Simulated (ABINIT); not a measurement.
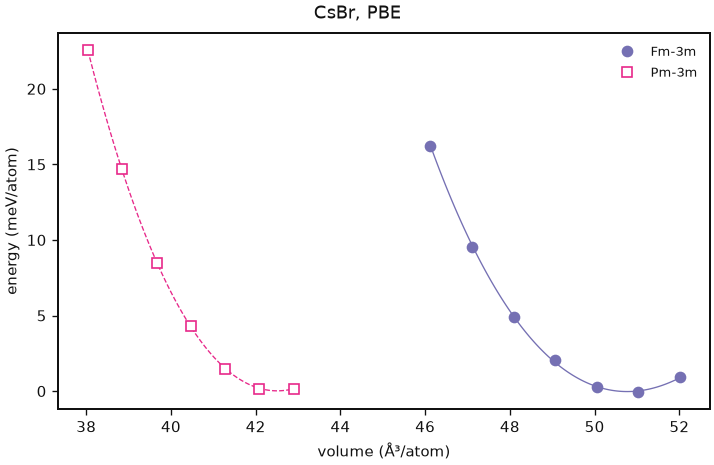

The picture above shows the energy against volume, with one curve for each structure, for CsBr. Each energy curve has its own zero, so the curves don't rank the structures.

Calculation (ABINIT 10.8.3): plane-wave DFT, no spin polarisation; energies at scaled volumes of the given cell, shape and fractions fixed, counted from the fit's minimum, third-order Birch-Murnaghan fit. Level: PBE.

```tsv
setting	value
k mesh	6×6×6
occupations	Fermi–Dirac
smearing width	0.05 eV
potentials	JTH PAW PBE v2.0
wave cutoff	544.2 eV
```

**Order the curves by fitted equilibrium volume, smallest first.**

Pm-3m 42.508, Fm-3m 50.768 Å³/atom.

**Order the curves by fitted bulk modulus, smallest first.**

Fm-3m 10.1, Pm-3m 12.8 GPa.

Limits of the calculation: pressures at fixed basis lie under the slope of the energies.

The computed values:

Fm-3m:
```tsv
volume (Å³/atom)	energy (meV/atom)
46.13	16.23
47.11	9.56
48.09	4.92
49.07	2.09
50.05	0.27
51.03	-0.05
52.01	0.96
```

Pm-3m:
```tsv
volume (Å³/atom)	energy (meV/atom)
38.04	22.58
38.85	14.67
39.66	8.50
40.47	4.32
41.28	1.48
42.09	0.16
42.90	0.15
```

Time and hardware: of two timed runs behind this (PBE equation of state; inputs of 2 atoms), the shorter took 2.2 min of wall time and the longer 2.3 min, on one thread of Arm Neoverse N1 or Intel Xeon Platinum 8259CL (Skylake/Cascade Lake). Launch command: `abinit run.abi > log 2>&1`. The hosts were shared with other jobs, which can slow a run.
